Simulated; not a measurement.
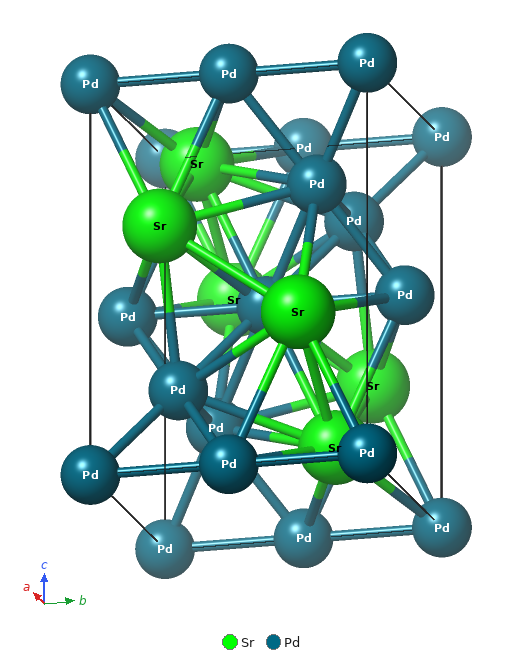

An orthographic ball-and-stick view of the structure, from a general direction. The wireframe shows the conventional unit cell.

Cell constants: a = 5.39 Å, b = 5.60 Å, c = 7.92 Å, α = 90.00°, β = 90.00°, γ = 90.00°.

Bonds shown: Pd–Pd up to 3.06 Å, Pd–Sr up to 3.61 Å, Sr–Sr up to 3.65 Å (cut-off distances).

Q: Formula?

A: SrPd2. The cell holds 4 Sr, 8 Pd, counting shared atoms by their share.

Q: What kind of lattice is this?

A: Body-centred orthorhombic.

Q: Which of the 230 space groups is it?

A: Imma (No. 74), with Sr on 4e, Pd on 4c and Pd on 4a.

Q: How many neighbours does Pd have, and of what kind?

A: Six Sr and six Pd (about 3.2 to 3.3 Å to Sr, 2.7 to 2.8 Å to Pd).

Q: How do the bonded atoms link up through the crystal?

A: The bonds build a three-dimensional framework.

Provenance: a structure based on an entry of the Crystallography Open Database. Later steps of the study changed the cell or its atoms. It was set up as input for a calculation with the program.

The r2SCAN cell relaxation behind this (6 atoms in its input) was stopped at its time limit after 6.1 min of wall time on one thread of Arm Neoverse V2, with a peak memory of 1.3 GiB. The host was shared, and the program was a development build.
